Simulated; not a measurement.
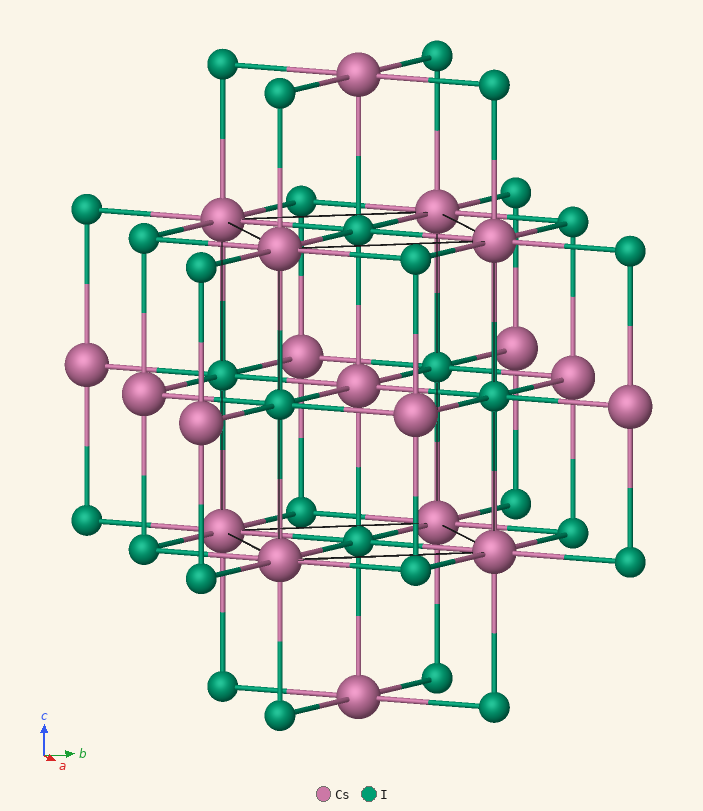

The crystal in a ball-and-stick representation, seen slightly off an axis. The edges of the conventional unit cell are marked. Atoms of adjacent cells appear where they bond to atoms in the box.

CsI, space group Immm (No. 71), a = 5.368 Å, b = 5.509 Å, c = 7.786 Å, α = 90.00°, β = 90.00°, γ = 90.00°. The initial geometry was a structure listed in the Materials Project. The cell was then strained or its atoms displaced on purpose. The program was used for an electronic-structure calculation on it.

This one geometry was computed with an electronic-structure code (DFT, plane waves, PAW) at three levels of theory: r2SCAN, HSE06 and PBE. It was relaxed with r2SCAN and then strained.

### How does the band gap change with the level of theory?

PBE: a gap of 3.95 eV, direct; r2SCAN: a gap of 4.51 eV, direct; HSE06: a gap of 4.92 eV, direct.

### Collect the results in a table.

| level | cutoff (eV) | k-mesh of the run's cell | gap (eV) | pressure (GPa) |
| --- | --- | --- | --- | --- |
| r2SCAN | 500 | 6×4×6 | 4.51 | 0.3 |
| HSE06 | 420 | 4×2×4 | 4.92 | 0.4 |
| PBE | 420 | 6×4×6 | 3.95 | 0.5 |

Gaps are taken on the k-mesh, the band path or extra points of each run.

Wall times with 4 atoms in the input: PBE single point, 4.8 s; r2SCAN single point, 11 s; HSE06 single point, 88 s. They ran on 4 threads of Intel Xeon at 2.6 GHz (Ice Lake). The times give a sense of scale, and aren't a controlled comparison. The hosts were shared, so the times are rough. The program was a development build.
